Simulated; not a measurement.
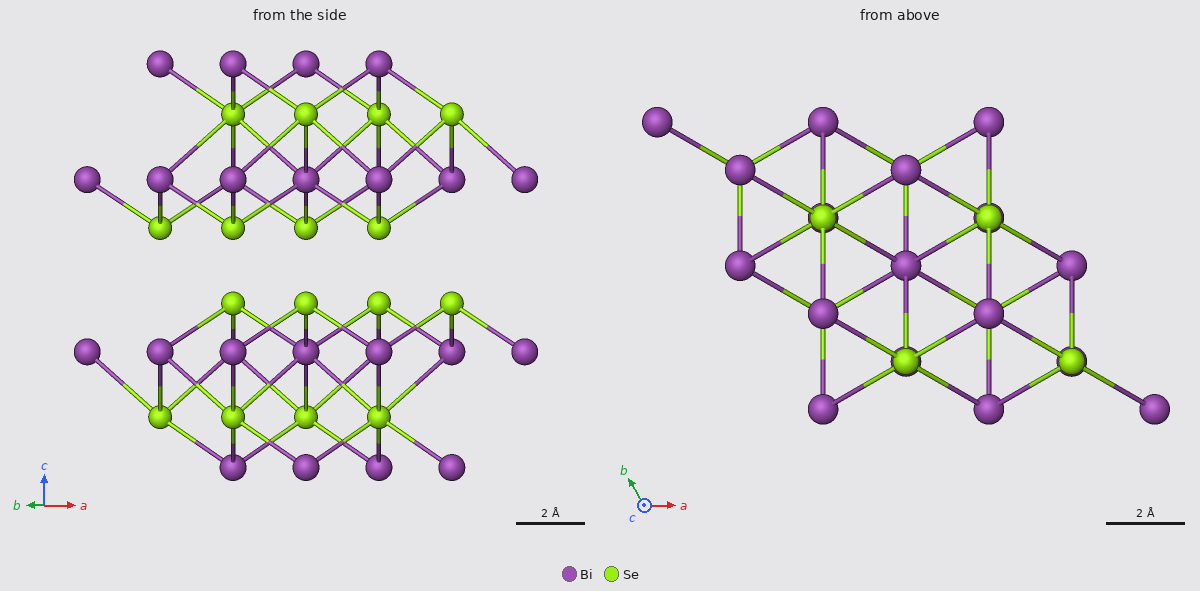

A ball-and-stick picture of a periodic slab, seen from the side and from above. The surface normal points up in side views; the vacuum is left out. 2×2 cells are drawn in the plane, with atoms at the edges repeated.

The cell holds 4 Bi, 4 Se. The slab was cut from bulk Bi3Se4 (R-3m).

Question: How is each face terminated?

Answer: The top face ends in Bi, the bottom face in Bi. The two faces are alike.

Question: What is the thickness of the slab?

Answer: About 12 Å from the lowest to the highest atom.

Question: Name the atomic layers in order from the top face down.

Answer: Eight planes: Bi / Se / Bi / Se / Se / Bi / Se / Bi.

Question: Give the Miller indices of the face.

Answer: (0 0 1).

It goes back to a structure based on an entry of the Crystallography Open Database, from which, or from its relaxed cell, a slab was cut. The atoms were relaxed in a fixed cell with the program, DFT PBEsol, scalar-relativistic, plane waves, PAW.

Run time: the PBEsol relaxation behind this (8 atoms in its input) took 4.6 min (wall time) on one thread of Arm Neoverse V2, with a peak memory of 0.73 GiB. The host was shared with other jobs. The program was a development build.
